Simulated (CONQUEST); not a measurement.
## Run report: GaSb, single-point calculation

The run: single-point calculation of GaSb (F-43m, 4 atoms in the cell). Method and program: Kohn-Sham DFT of a periodic cell, PBE, PseudoDojo NC PBE, no spin polarisation (CONQUEST 1.3).

The structure derives from an entry of the Crystallography Open Database.

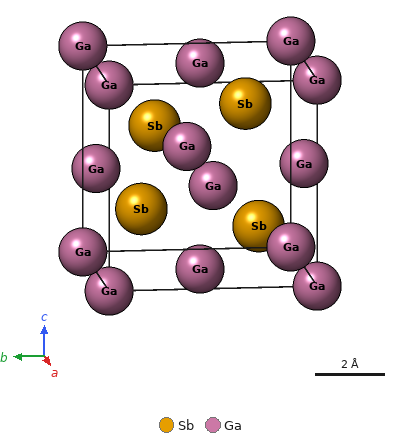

**Figure 1.** The input geometry (spheres-only view of the cell 2 times as large as that of the calculation, set on its symmetry axes, seen at an oblique angle).

Key numbers:

```tsv
quantity	value
outcome	converged
space group (tolerance 0.01 Å)	F-43m (216)
electrons treated	56
free energy	−9109.2868 eV
Fermi energy	−4.408 eV
gap on the k-point mesh	0.27 eV
pressure	5.64 GPa
largest force (length of the vector)	under 0.001 eV/Å
hardware	1 thread of Intel Xeon (Granite Rapids), 64 GiB of memory available, shared host
wall time	16 s
peak memory	0.54 GiB
```

Remarks:

Points of doubt noted for this run: small atomic basis. The cell is under a pressure of 5.6 GPa at this level, so it is not at its volume of zero pressure.

Input:
```
IO.Title GaSb
IO.Coordinates coords.dat
IO.FractionalAtomicCoords T
IO.Iprint 2
IO.Iprint_init 1
General.NumberOfSpecies 2
General.PseudopotentialType hamann
AtomMove.TypeOfRun static
AtomMove.FullStress T
Grid.GridCutoff 120
DM.SolutionMethod diagon
Diag.MPMesh T
Diag.GammaCentred T
Diag.MPMeshX 6
Diag.MPMeshY 6
Diag.MPMeshZ 5
Diag.kT 0.00183747
minE.SCTolerance 1e-6
SC.MaxIters 100
IO.AtomChargeOutput T
%block ChemicalSpeciesLabel
1 121.750 Sb
2 69.720 Ga
%endblock
```

Command:
```bash
Conquest
```

Output:
```
Simulation cell dimensions:     8.1751 a0 x     8.1751 a0 x    11.5613 a0

      Atomic coordinates (a0)
         Atom         X         Y         Z  Species
            1    0.0000    4.0876    2.8903        1
            2    4.0876    0.0000    8.6710        1
            3    0.0000    0.0000    0.0000        2
            4    4.0876    4.0876    5.7807        2

         Monkhorst-Pack mesh:   6 x   6 x   5 gamma-centred
        This calculation includes non-local pseudopotentials,
         with a maximum core radius of      8.05697590

    Job title: GaSb
    Job to be run: static calculation

    Ground state search:
      Support functions represented with PAO basis
      1:1 PAO to SF mapping
      Non-spin-polarised electrons
      Solving for the K matrix using diagonalisation
      Using Fermi-Dirac smearing

    Integration grid size:     48 x   48 x   60

    Integration grid spacing:  0.170 a0 x 0.170 a0 x 0.193 a0

    Number of species:  2
    --------------------------------------------------------
    |   #  mass (au)  Charge (e)  SF Rad (a0)  NSF  Label  |
    --------------------------------------------------------
    |   1    121.750      15.000        7.708    9  Sb     |
    |   2     69.720      13.000        8.286    9  Ga     |
    --------------------------------------------------------
          SCF tolerance:                 0.00000100
          SCF iterations:               100

    The functional used will be GGA PBE96

           radial cut-off to be used is taken to be max PAO cut-off radius for this species:    7.435009

           greatest ang. mom. for making density from PAOs:  2

           radial cut-off to be used is taken to be max PAO cut-off radius for this species:    8.056976

           greatest ang. mom. for making density from PAOs:  2
    Minimum blocs/proc is     2160. Maximum blocs/proc is     2160
    set_atom_dens: In set_atomic_density, electrons :      56.000000000000
 matrix_size & matrix_size_padH =           36          36

    Screened ion int: energy:    -258.811642394533 Ha

    new_SC_potl: Starting.  Tolerance:  0.10000E-05

    PulayMixSC: Starting Pulay mixing, A_up =  0.500 A_dn =  0.500
    PulayMixSC: Spin non-polarised calculation.
          Harris-Foulkes Energy            :      -334.764159845736572 Ha
          GroundState Energy (E-(1/2)TS)   :      -334.764162739098651 Ha
          Free Energy (E-TS)               :      -334.764165632460731 Ha
          DFT Total Energy                 :      -334.758645037625456 Ha
          Total number of electrons        :        56.000000000000298
    PulayMixSC: Pulay iteration     1 residual:              0.79905E-03
          Harris-Foulkes Energy            :      -334.760702285339278 Ha
          GroundState Energy (E-(1/2)TS)   :      -334.760709433361910 Ha
          Free Energy (E-TS)               :      -334.760716581384486 Ha
          DFT Total Energy                 :      -334.760047491022647 Ha
          Total number of electrons        :        56.000026316469203
    PulayMixSC: Pulay iteration     2 residual:              0.36178E-03
          Harris-Foulkes Energy            :      -334.760108403624884 Ha
          GroundState Energy (E-(1/2)TS)   :      -334.760117101483559 Ha
          Free Energy (E-TS)               :      -334.760125799342177 Ha
          DFT Total Energy                 :      -334.760096334368143 Ha
          Total number of electrons        :        56.000045306723813
    PulayMixSC: Pulay iteration     3 residual:              0.63457E-04
          Harris-Foulkes Energy            :      -334.760097772828544 Ha
          GroundState Energy (E-(1/2)TS)   :      -334.760106666962656 Ha
          Free Energy (E-TS)               :      -334.760115561096711 Ha
          DFT Total Energy                 :      -334.760097595427908 Ha
          Total number of electrons        :        56.000048459560155
    PulayMixSC: Pulay iteration     4 residual:              0.49907E-05
          Harris-Foulkes Energy            :      -334.760097746542044 Ha
          GroundState Energy (E-(1/2)TS)   :      -334.760106599604512 Ha
          Free Energy (E-TS)               :      -334.760115452666980 Ha
          DFT Total Energy                 :      -334.760097746499014 Ha
          Total number of electrons        :        56.000050136095965
    PulayMixSC: Pulay iteration     5 residual:              0.37559E-07
    PulayMixSC: Reached SCF tolerance of  0.37559E-07 after      5 iterations
      | Number of electrons      =        56.000050
      |* band energy as 2Tr[K.H] =       -44.644320202233757 Ha
      |  screened ion-ion energy =      -258.811642394532839 Ha
      |  Ha correction           =         1.323972154830921 Ha
      |  XC correction           =       -32.628107093805113 Ha
      | GS Energy as E-(1/2)TS   =      -334.760106599604512 Ha
      | Free Energy as E-TS      =      -334.760115452666980 Ha
      |* Harris-Foulkes energy   =      -334.760097746542044 Ha
      |* DFT total energy        =      -334.760097746499014 Ha
      |  estimated accuracy      =        -0.000000000043030 Ha

    force: Forces on atoms (Ha/a0)
    force:  Atom   X              Y              Z
    force:     1  -0.0000000000  -0.0000000000   0.0000000000
    force:     2  -0.0000000000  -0.0000000000  -0.0000000000
    force:     3  -0.0000000000   0.0000000000  -0.0000000000
    force:     4  -0.0000000000  -0.0000000000   0.0000000000

    force: Maximum force :        0.00000000(Ha/a0) on atom         1 in z direction
    force: Force Residual:        0.00000000 Ha/a0
    force: Total stress:         -5.70715313     0.00000000     0.00000000 GPa
                             0.00000000    -5.70715313     0.00000000
                             0.00000000    -0.00000000    -5.50152168
    force: Average pressure:      5.63860931 GPa

    force: Finished force
    get_E_and_F: Change in energy during last step of electronic optimisation:  0.26287E-07

    BIBLIOGRAPHY: Please consider citing the following references in the conquest.bib file

    CONQUEST:         Bowler2002pt, Miyazaki2004, Nakata2020
    Basis:            Bowler2019
    DM:               Bowler:2006xr
    Pseudopotentials: Hamann2013, Bowler2019
    XC functional:    Perdew1996
```

File coords.dat:
```
    8.1751050458     0.0000000000     0.0000000000
    0.0000000000     8.1751050458     0.0000000000
    0.0000000000     0.0000000000    11.5613444305
4
  0.0000000000   0.5000000000   0.2500000000 1 T T T
  0.5000000000   0.0000000000   0.7500000000 1 T T T
  0.0000000000   0.0000000000   0.0000000000 2 T T T
  0.5000000000   0.5000000000   0.5000000000 2 T T T
```
